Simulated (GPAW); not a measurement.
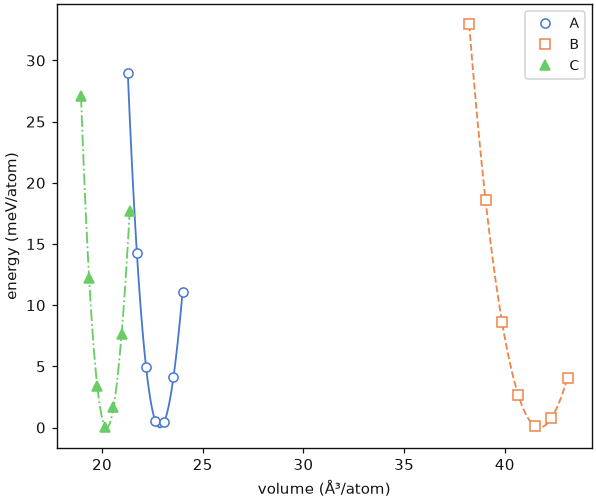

The picture above shows the energy against volume, with one curve for each element, for Ge, Pb and Si (all in space group Fd-3m (No. 227)). The labels are replaced by letters.

Calculation (GPAW 26.7.0): PAW DFT in plane waves, on a grid or in atomic orbitals, no spin polarisation; energies at scaled volumes of the given cell, shape and fractions fixed, counted from the fit's minimum, third-order Birch-Murnaghan fit. Level: r2SCAN.

occupations Fermi–Dirac; smearing width 0.05 eV; potentials GPAW PAW data sets (gpaw data 1.2.1); wave cutoff 600 eV.

Question: Which letter stands for which compound?

Answer: A: Ge; B: Pb; C: Si.

Limits of the calculation: the fit and the printed pressures may not fully agree, or the minimum may lie near the end of the range; spin-orbit coupling left out, heavy elements (Pb).

Timing: 3 timed runs behind this (r2SCAN equation of state; inputs of 2 atoms) took 3.2 to 10 min of wall time each, on one thread of Arm Neoverse V2 or Intel Xeon Platinum 8259CL (Skylake/Cascade Lake). The hosts were shared, so the times are rough.
